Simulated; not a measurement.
# FeSb2 (Pnnm): a series of runs, part 2 of 2

The steps go on from the part before.

### Step 3. Band structure, PBEsol, collinear spin, ferromagnetic start

Contents of input.yaml:

```yaml
crystal:
  lattice:
    - [5.823, 0.0, 0.0]
    - [0.0, 6.523, 0.0]
    - [0.0, 0.0, 3.194]
  atoms:
    - { symbol: Sb, position: [0.3118, 0.1437, 0.5] }
    - { symbol: Sb, position: [0.6882, 0.8563, 0.5] }
    - { symbol: Sb, position: [0.8118, 0.3563, 0.0] }
    - { symbol: Sb, position: [0.1882, 0.6437, 0.0] }
    - { symbol: Fe, position: [0.5, 0.5, 0.5], spin: 3.0 }
    - { symbol: Fe, position: [0.0, 0.0, 0.0], spin: 3.0 }
hamiltonian:
  xc: pbesol
  pseudopotentials: { kind: paw }
magnetization:
  spin_polarized: true
kpoints:
  mp_grid: { grid: [5, 4, 8] }
  band_path:
    path:
      - [[0.0, 0.0, 0.0], [0.0, 0.0, 0.5], [0.5, 0.0, 0.5], [0.5, 0.0, 0.0], [0.0, 0.0, 0.0], [0.0, 0.5, 0.0], [0.0, 0.5, 0.5], [0.5, 0.5, 0.5], [0.5, 0.5, 0.0], [0.0, 0.5, 0.0]]
      - [[0.5, 0.0, 0.0], [0.5, 0.5, 0.0]]
      - [[0.0, 0.5, 0.5], [0.0, 0.0, 0.5]]
      - [[0.5, 0.0, 0.5], [0.5, 0.5, 0.5]]
    npoints: 14
scf:
  occupations: { method: fermi_dirac, width: 0.05 }
  n_extra_bands: 15
output:
  forces: true
  stress: true
  eigenvalues: true
  fatbands: false
```

Potentials or basis: built-in PAW.

Started as:

```console
> dft run input.yaml --threads 2 --pin off --max-ram 5632MiB --backend cpu --events-out ev --progress --plain --runs-dir out
```

Wall time 2.3 min (2 threads of Arm Neoverse V1, shared host); peak memory 1.8 GiB.

It converged, with:

```
Free energy             : -34530.5001 eV
Pressure                : -4.9 GPa
Largest force           : 0.315 eV/Å
Band gap along the path : none (metal or under the smearing width)
Net moment              : 0.00 μB per cell
Absolute moment         : 0.00 μB per cell
```

Forces on the atoms (eV/Å):
```
Sb  -0.265  0.171  0.000
Sb   0.265 -0.171  0.000
Sb  -0.265 -0.171  0.000
Sb   0.265  0.171  0.000
Fe   0.000  0.000  0.000
Fe   0.000  0.000  0.000
```

Stress tensor (GPa, compression positive):
```
-4.45  0.00  0.00
 0.00 -4.57  0.00
 0.00  0.00 -5.69
```

Levels at the corners of the path, in eV from the Fermi level:
Spin up:
```
point  band 43  band 44  band 45  band 46  band 47  band 48  band 49  band 50
    Γ    -0.55    -0.32    -0.28    -0.20     1.11     2.10     3.90     4.17
    X    -0.91    -0.91    -0.32    -0.32     0.20     0.20     1.43     1.43
    S    -0.80    -0.80    -0.38    -0.38     0.33     0.33     1.25     1.25
    Y    -0.43    -0.43    -0.34    -0.34     2.70     2.70     3.39     3.39
    Γ    -0.55    -0.32    -0.28    -0.20     1.11     2.10     3.90     4.17
    Z    -0.37    -0.37    -0.21    -0.21     2.07     2.07     2.56     2.56
    U    -0.88    -0.88    -0.48    -0.48     0.15     0.15     0.68     0.68
    R    -0.81    -0.81     0.10     0.10     0.19     0.19     2.11     2.11
    T    -0.95    -0.95    -0.30    -0.30     1.01     1.01     3.23     3.23
    Z    -0.37    -0.37    -0.21    -0.21     2.07     2.07     2.56     2.56
    Y    -0.43    -0.43    -0.34    -0.34     2.70     2.70     3.39     3.39
    T    -0.95    -0.95    -0.30    -0.30     1.01     1.01     3.23     3.23
    U    -0.88    -0.88    -0.48    -0.48     0.15     0.15     0.68     0.68
    X    -0.91    -0.91    -0.32    -0.32     0.20     0.20     1.43     1.43
    S    -0.80    -0.80    -0.38    -0.38     0.33     0.33     1.25     1.25
    R    -0.81    -0.81     0.10     0.10     0.19     0.19     2.11     2.11
```
Spin down:
```
point  band 43  band 44  band 45  band 46  band 47  band 48  band 49  band 50
    Γ    -0.55    -0.32    -0.28    -0.20     1.11     2.10     3.90     4.17
    X    -0.91    -0.91    -0.32    -0.32     0.20     0.20     1.43     1.43
    S    -0.80    -0.80    -0.38    -0.38     0.33     0.33     1.25     1.25
    Y    -0.43    -0.43    -0.34    -0.34     2.70     2.70     3.39     3.39
    Γ    -0.55    -0.32    -0.28    -0.20     1.11     2.10     3.90     4.17
    Z    -0.37    -0.37    -0.21    -0.21     2.07     2.07     2.56     2.56
    U    -0.88    -0.88    -0.48    -0.48     0.15     0.15     0.68     0.68
    R    -0.81    -0.81     0.10     0.10     0.19     0.19     2.11     2.11
    T    -0.95    -0.95    -0.30    -0.30     1.01     1.01     3.23     3.23
    Z    -0.37    -0.37    -0.21    -0.21     2.07     2.07     2.56     2.56
    Y    -0.43    -0.43    -0.34    -0.34     2.70     2.70     3.39     3.39
    T    -0.95    -0.95    -0.30    -0.30     1.01     1.01     3.23     3.23
    U    -0.88    -0.88    -0.48    -0.48     0.15     0.15     0.68     0.68
    X    -0.91    -0.91    -0.32    -0.32     0.20     0.20     1.43     1.43
    S    -0.80    -0.80    -0.38    -0.38     0.33     0.33     1.25     1.25
    R    -0.81    -0.81     0.10     0.10     0.19     0.19     2.11     2.11
```

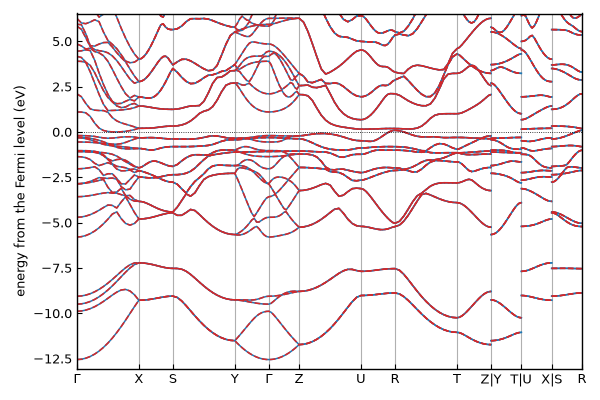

Bands along the path; spin up solid blue, spin down dashed red. Deeper bands lie below the picture.

Caveat: the starting moments collapsed, and a magnetic state may lie lower; spin-orbit coupling is left out, which moves the levels of the heavy elements; the starting moments weren't kept.

### Step 4. Band structure, PBEsol, collinear spin, ferromagnetic start

Edit input.yaml of step 3 so:

```diff
@@ -33,2 +33,6 @@
   eigenvalues: true
-  fatbands: false
+  fatbands: true
+  write_density: true
+  write_potential: true
+  elf: true
+  volumetric_format: npy
```

Potentials or basis: built-in PAW.

Started as:

```console
> dft run input.yaml --threads 2 --pin off --max-ram 5632MiB --backend cpu --events-out ev --progress --plain --runs-dir out
```

What it wrote:

```text
Warning: RAYON_NUM_THREADS=2 ignored (pool sized by the plan → 2); use --threads N
scf.n_extra_bands = 15 over 46 filled bands (N_el = 92.0): the run solves 61 bands
Engine: dft, aarch64-unknown-linux-gnu
Pseudopotentials: kind: paw
Pseudopotential: Sb, paw, valence charge 15, recommended cutoff 420 eV (normal), Sb.paw
Pseudopotential: Fe, paw, valence charge 16, recommended cutoff 420 eV (normal), Fe.paw
Functional definition: PBEsol
  exchange = pbesol_x
  correlation = pbesol_c
Crystal: 6 atoms, lattice volume = 121.319 Å³
Basis set: ecut = 420 eV, 2381 PW (Γ), exchange–correlation on 80×90×48 points (8 copies of the dense FFT grid, shifted against one another)
Bands: 61, of which v1, the nominal top of the filled ones, is band 46 counted from 1 (45 counted from 0)
Symmetry: 8 space group operations
Space group: Pnnm (ITA 58), of the structure as read, at distance tolerance 5.0e-5 Å
Magnetic group: BNS 58.393 (UNI 491), of the structure as read, at distance tolerance 5.0e-5 Å
k-points: 45 of 160
Non-local potential: Sb, projectors of the file, l = 0: 2, l = 1: 2, l = 2: 2, l = 3: 2
Non-local potential: Fe, projectors of the file, l = 0: 3, l = 1: 2, l = 2: 3, l = 3: 1
PAW form: soft (Blöchl's): semilocal exchange-correlation on the pseudo side does not see the compensation charge
PAW frozen core: Sb, regenerated for the run's functional, and the local potential with it (the file was generated under x = pbe(κ = 0.804, μ = 0.2195149727645171), c = pbe(β = 0.06672455060314922))
PAW frozen core: Fe, regenerated for the run's functional, and the local potential with it (the file was generated under x = pbe(κ = 0.804, μ = 0.2195149727645171), c = pbe(β = 0.06672455060314922))
PAW one-centre angular grid: Sb, 590 points (default); XC on 64 Gauss nodes
PAW one-centre angular grid: Fe, 590 points (default); XC on 64 Gauss nodes
Initial density: superposition of atomic densities (chi_scale 0.1, normalization cell)
Starting moments: Σ|m| = 6 μB on 2 of 6 sites
Initial wavefunctions: pseudopotential atomic-orbital guess
Functional: x = pbesol(κ = 0.804, μ = 0.12345679012345678), c = pbesol(β = 0.046)
iter 1 solved again at ethr=2.74e-3 eV; its pass at ethr=3.10e-3 eV (dr2=2.52e0 eV) is discarded
SCF iter   1: F=—  HF=-34529.299048 eV  |F-HF|=—  |Δ(HF+E_count)|=         —  Δρ=8.14e-2 (↑8.14e-2 ↓7.24e-2)  dr2=2.55e0  dr2_m=6.19e0  M=2.102 μB ∫|m|=3.242 μB  β_m=0.30  ethr=2.74e-3  ⟨swp⟩=1.9  Hψ=28868  notcnv=0
Mixer restart at iter 1: flushing history
preconditioner: auto → Kerker (q_TF=auto, 2.605 Å⁻¹)  [metal: Δε(μ)=0.012 eV  Ē_g=21.248 eV  σ=0.050 eV  W_gap=0.06  n_scr=38 (ndim 8)  ℏωp=29.4 eV  f_vac=0.000  D(μ)=5.94/eV (n_scr^D=60)]
spin=Collinear: Kerker preconditioning applied to the charge; magnetization (m = ρ↑ − ρ↓) channel mixes plain (no charge-response kernel on spin).
[... 31 lines left out ...]
NSCF: frozen V_eff on 172 k-points
SCF converged after 18 iterations
Magnetization: 0.0000 μB (46.0000 up, 46.0000 down)
Absolute magnetization: 0.0000 μB (∫|ρ↑−ρ↓|, with the PAW one-centre terms)
Spin contamination: 0.0000 ħ² per cell (⟨S²⟩ above its minimum at these occupations)
Per-site moments (μB) at R_I (Å): [(-2.150172786419858e-7, 1.0599421150946684), (-2.1501727877005912e-7, 1.0599421150946684), (-2.1501727854972973e-7, 1.0599421150946684), (-2.1501727853058853e-7, 1.0599421150946684), (5.015907539835469e-6, 1.0599421150946684), (5.015907540011524e-6, 1.0599421150946684)]
Free energy (F): -34530.500091 eV
Harris-Foulkes:  -34530.500091 eV  (|F-HF|=2.18e-10)
Internal energy: -34530.480041 eV  (E = F + TS)
E sigma→0 (E₀):  -34530.490066 eV
Entropy (-TS):   -0.020050 eV (-3.342 meV/atom)
Fermi energy:    13.353664 eV
--- Per-component energies (eV) ---
  E_band       = -1017.602285
  E_kinetic    = 1543.554625
  E_local      = -11005.455188  (includes V_loc(G=0)·N_el)
  E_nonlocal   = 1899.053693
  E_hartree    = 4910.552719
  E_xc         = -787.499039
  E_vxc        = -694.048747  (∫ρ·V_xc dr)
  E_paw        = -20674.185121  (= ΣΔE_a)
  E_vpaw       = -2581.814708  (= ΣTr[D̂ρ^β])
  E_aug_tail   = 0.001619  (compensation charges beyond the density's cutoff)
  E_ewald      = -10418.189181
  E_core_change = 1.685831  (= ΣΔE_core)
  E_smearing   = -0.020050  (= −TS)
  E_closure    = -0.000000  (closes the sum)
  Σ components = -34530.500091   (vs F -34530.500091, Δ=0.00e0)
--- Forces (eV/Å), atoms counted from 1 ---
  atom   1  Sb    -0.26496214     0.17078190     0.00000000
  atom   2  Sb     0.26496214    -0.17078190    -0.00000000
  atom   3  Sb    -0.26496214    -0.17078190     0.00000000
  atom   4  Sb     0.26496214     0.17078190    -0.00000000
  atom   5  Fe     0.00000000     0.00000000    -0.00000000
  atom   6  Fe     0.00000000     0.00000000     0.00000000
  max |Σ_I F_I| component: 4.22e-29 eV/Å
--- Stress (GPa, compression-positive) ---
       -4.454139       0.000000      -0.000000
        0.000000      -4.568914      -0.000000
       -0.000000      -0.000000      -5.694376
  P = ⅓ Tr σ = -4.9058 GPa (-49.058 kbar)
--- Band table (eV; the first three rows and the last of 90) ---
  k-point 0 ↑: bands = ["-72.6848", "-72.6847", "-39.0916", "-39.0915", "-38.9717", "-38.9716", "-38.6768", "-38.6768", "-15.3900", "-15.3811", "-15.3021", "-15.2994", "-15.2852", "-15.2654", "-15.2355", "-15.2233", "-15.2127", "-15.2046", "-15.2043", "-15.1915", "-15.1902", "-15.1900", "-15.1798", "-15.1725", "-15.1575", "-15.1353", "-15.1265", "-15.1075", "0.8057", "3.4693", "3.8606", "4.2983", "7.5623", "8.6525", "9.7854", "10.4919", "10.5060", "11.3251", "11.9976", "12.2756", "12.2866", "12.3262", "12.8031", "13.0370", "13.0720", "13.1582", "14.4599", "15.4575", "17.2559", "17.5254", "17.8104", "18.2071", "19.1904", "19.2901", "19.6203", "20.4574", "21.3032", "22.6449", "22.6659", "23.1559", "23.4500"]
  k-point 1 ↑: bands = ["-72.6847", "-72.6846", "-39.0941", "-39.0940", "-38.9715", "-38.9714", "-38.6765", "-38.6765", "-15.3758", "-15.3677", "-15.2912", "-15.2834", "-15.2810", "-15.2729", "-15.2398", "-15.2291", "-15.2068", "-15.2029", "-15.1991", "-15.1972", "-15.1953", "-15.1917", "-15.1844", "-15.1799", "-15.1558", "-15.1351", "-15.1247", "-15.1076", "1.0355", "3.6621", "4.0606", "4.4847", "7.8144", "8.8461", "9.8720", "10.6012", "10.6740", "11.4150", "11.7475", "12.2476", "12.2600", "12.3052", "12.7783", "12.8881", "12.9836", "13.1251", "14.0301", "14.5788", "16.3719", "16.8574", "17.6848", "17.8190", "17.9769", "18.0332", "19.4763", "20.3513", "22.0954", "22.4192", "22.7749", "23.0375", "23.2688"]
  k-point 2 ↑: bands = ["-72.6843", "-72.6843", "-39.1003", "-39.1002", "-38.9709", "-38.9709", "-38.6760", "-38.6760", "-15.3447", "-15.3393", "-15.3041", "-15.2905", "-15.2505", "-15.2426", "-15.2385", "-15.2363", "-15.2100", "-15.2088", "-15.2026", "-15.1992", "-15.1978", "-15.1891", "-15.1883", "-15.1831", "-15.1513", "-15.1354", "-15.1207", "-15.1082", "1.7160", "4.1849", "4.6427", "5.0205", "8.5452", "9.3262", "10.0142", "10.3082", "10.7942", "11.0526", "11.6645", "11.8405", "11.8702", "12.1810", "12.6238", "12.7013", "12.7182", "13.0107", "13.3821", "14.4460", "14.5369", "15.2598", "15.4392", "17.2542", "17.7204", "18.2957", "18.4027", "20.0273", "20.5435", "21.0156", "21.6660", "21.8834", "22.6254"]
  k-point 44 ↓: bands = ["-72.6838", "-72.6838", "-39.1089", "-39.1089", "-38.9701", "-38.9701", "-38.6753", "-38.6753", "-15.3210", "-15.3210", "-15.3053", "-15.3053", "-15.2662", "-15.2662", "-15.2308", "-15.2308", "-15.2222", "-15.2222", "-15.1902", "-15.1902", "-15.1725", "-15.1725", "-15.1492", "-15.1492", "-15.1383", "-15.1383", "-15.1170", "-15.1170", "4.4645", "4.4645", "5.8090", "5.8090", "8.0195", "8.0195", "8.5732", "8.5732", "11.1828", "11.1828", "11.3946", "11.3946", "12.3492", "12.3492", "12.5485", "12.5485", "13.3322", "13.3322", "13.5457", "13.5457", "15.4444", "15.4444", "15.9459", "15.9459", "16.9088", "16.9088", "18.2247", "18.2247", "18.9457", "18.9457", "20.2366", "20.2366", "20.3804"]
```

It took 2.2 min on 2 threads of Arm Neoverse V2, shared host; peak memory 1.8 GiB.

What came out:

| Quantity | Value |
| --- | --- |
| Free energy | -34530.5001 eV |
| Pressure | -4.9 GPa |
| Largest force | 0.315 eV/Å |
| Band gap along the path | none (metal or under the smearing width) |
| Net moment | 0.00 μB per cell |
| Absolute moment | 0.00 μB per cell |

Forces on the atoms (eV/Å):
```
Sb  -0.265  0.171  0.000
Sb   0.265 -0.171  0.000
Sb  -0.265 -0.171  0.000
Sb   0.265  0.171  0.000
Fe   0.000  0.000  0.000
Fe   0.000  0.000  0.000
```

Stress tensor (GPa, compression positive):
```
-4.45  0.00  0.00
 0.00 -4.57  0.00
 0.00  0.00 -5.69
```

Levels at the corners of the path, in eV from the Fermi level:
Spin up:
```tsv
point	band 42	band 43	band 44	band 45	band 46	band 47	band 48	band 49	band 50	band 51
Γ	-1.03	-0.55	-0.32	-0.28	-0.20	1.11	2.10	3.90	4.17	4.46
X	-1.97	-0.91	-0.91	-0.32	-0.32	0.20	0.20	1.43	1.43	1.93
S	-1.90	-0.80	-0.80	-0.38	-0.38	0.33	0.33	1.25	1.25	3.50
Y	-1.00	-0.43	-0.43	-0.34	-0.34	2.70	2.70	3.39	3.39	3.72
Γ	-1.03	-0.55	-0.32	-0.28	-0.20	1.11	2.10	3.90	4.17	4.46
Z	-1.05	-0.37	-0.37	-0.21	-0.21	2.07	2.07	2.56	2.56	3.23
U	-1.23	-0.88	-0.88	-0.48	-0.48	0.15	0.15	0.68	0.68	1.94
R	-1.00	-0.81	-0.81	0.10	0.10	0.19	0.19	2.11	2.11	2.87
T	-1.14	-0.95	-0.95	-0.30	-0.30	1.01	1.01	3.23	3.23	4.31
Z	-1.05	-0.37	-0.37	-0.21	-0.21	2.07	2.07	2.56	2.56	3.23
Y	-1.00	-0.43	-0.43	-0.34	-0.34	2.70	2.70	3.39	3.39	3.72
T	-1.14	-0.95	-0.95	-0.30	-0.30	1.01	1.01	3.23	3.23	4.31
U	-1.23	-0.88	-0.88	-0.48	-0.48	0.15	0.15	0.68	0.68	1.94
X	-1.97	-0.91	-0.91	-0.32	-0.32	0.20	0.20	1.43	1.43	1.93
S	-1.90	-0.80	-0.80	-0.38	-0.38	0.33	0.33	1.25	1.25	3.50
R	-1.00	-0.81	-0.81	0.10	0.10	0.19	0.19	2.11	2.11	2.87
```
Spin down:
```
point  band 44  band 45  band 46  band 47  band 48  band 49
    Γ    -0.32    -0.28    -0.20     1.11     2.10     3.90
    X    -0.91    -0.32    -0.32     0.20     0.20     1.43
    S    -0.80    -0.38    -0.38     0.33     0.33     1.25
    Y    -0.43    -0.34    -0.34     2.70     2.70     3.39
    Γ    -0.32    -0.28    -0.20     1.11     2.10     3.90
    Z    -0.37    -0.21    -0.21     2.07     2.07     2.56
    U    -0.88    -0.48    -0.48     0.15     0.15     0.68
    R    -0.81     0.10     0.10     0.19     0.19     2.11
    T    -0.95    -0.30    -0.30     1.01     1.01     3.23
    Z    -0.37    -0.21    -0.21     2.07     2.07     2.56
    Y    -0.43    -0.34    -0.34     2.70     2.70     3.39
    T    -0.95    -0.30    -0.30     1.01     1.01     3.23
    U    -0.88    -0.48    -0.48     0.15     0.15     0.68
    X    -0.91    -0.32    -0.32     0.20     0.20     1.43
    S    -0.80    -0.38    -0.38     0.33     0.33     1.25
    R    -0.81     0.10     0.10     0.19     0.19     2.11
```

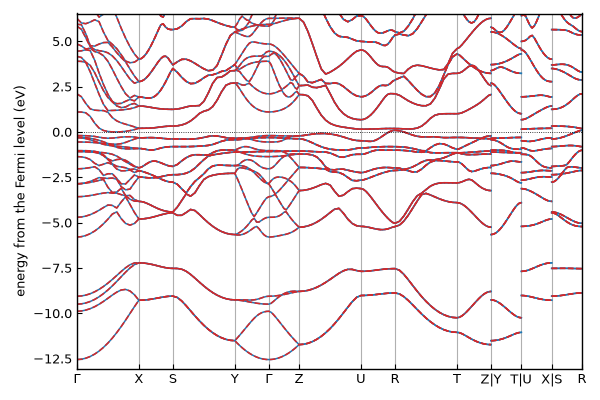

Bands along the path; spin up solid blue, spin down dashed red. Deeper bands lie below the picture.

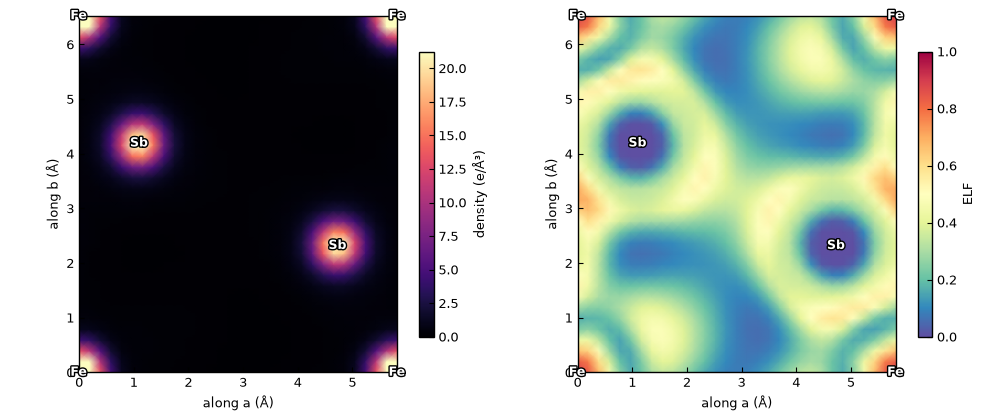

Density (left) and ELF (right) in the ab plane at z = 0.000 (fractional), which holds Sb and Fe. Only atoms in the plane are labelled; the density scale stops at 21.25 e/Å³. Both are smooth PAW fields of the valence electrons: close to the nuclei they are not physical.

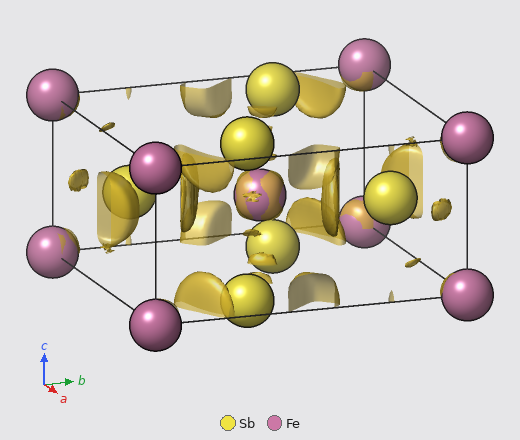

Surface of ELF = 0.52, just under the lower of the main maxima, in one cell; it is cut at the cell's faces.

Maxima of ELF: 0.71 on the Sb–Sb line, 1.4 Å from Sb; 0.58 on the Sb–Fe line, 1.2 Å from Sb; 0.58 between the atoms, 1.3 Å from Sb.

Caveat: the starting moments collapsed, and a magnetic state may lie lower; spin-orbit coupling is left out, which moves the levels of the heavy elements; the starting moments weren't kept.

### Step 5. The reference run

An earlier run on the cell as given: functional PBEsol; potentials or basis built-in PAW; cutoff 420 eV (not typed: the program's choice for these potentials); k mesh 5 × 4 × 8; occupations fermi-dirac, width 0.05 eV; collinear spin, ferromagnetic start; starting moments [0.0, 0.0, 0.0, 0.0, 3.0, 3.0] μB.

* Pressure: -4.9 GPa
* Largest force: 0.315 eV/Å
* Net moment: 0.00 μB per cell
* Absolute moment: 0.00 μB per cell
